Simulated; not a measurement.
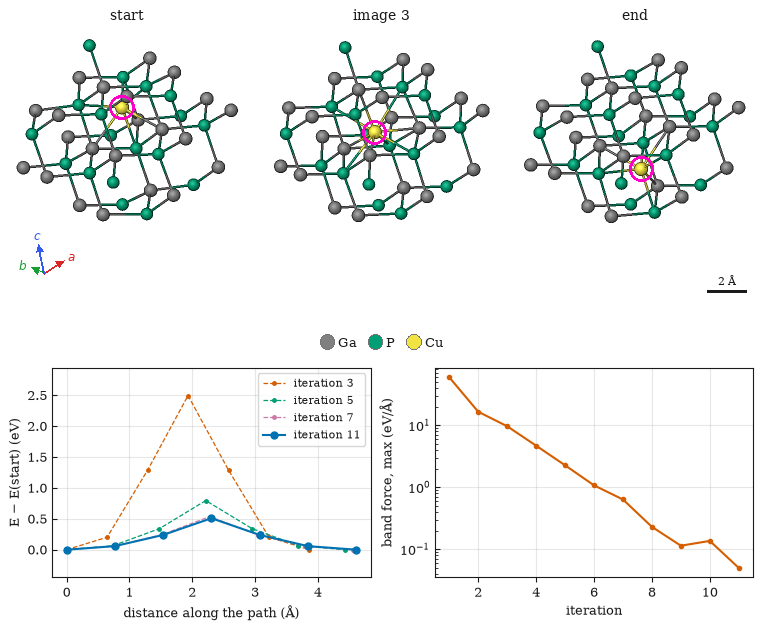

NEB run on a defect cell of composition Ga₈CuP₈ (cell charge +1) (17 atoms in the cell). Images are numbered from 0 (start) to 6 (end). The plot follows the band through its iterations. Style: ball-and-stick. Shown: the atoms within 6.0 Å of the middle of the path, slightly off an axis. The moving atom is ringed, with any periodic copies. Bonds to atoms that aren't drawn are left out.

All numbers below come from an electronic-structure code, DFT PBE, scalar-relativistic, plane waves, PAW. Run with plane-wave cutoff 420 eV; k-point mesh 2 × 2 × 2; Gaussian smearing 0.02 eV; 5 movable images; climbing image.

### How did the profile develop, and is the result final?

The result isn't final. The band hadn't converged when the run stopped after 11 iterations. The largest component of the band force went from 59 to 0.05 eV/Å. The barrier read from it is provisional, though the highest image hardly moved in the last two iterations. The first iteration put the highest image at 16.85 eV. The barrier is about 0.51 eV in both directions, with image 3 at the top; the ends have the same energy.

Limits of the set-up: the periodic images lie only 7.8 Å apart, so the values are limited by the cell's size; the cell is charged, on a uniform background, and energies carry no finite-size correction.

The run took 5.7 min on 4 threads of Arm Neoverse V2, on a shared host, peak memory 2.1 GiB.
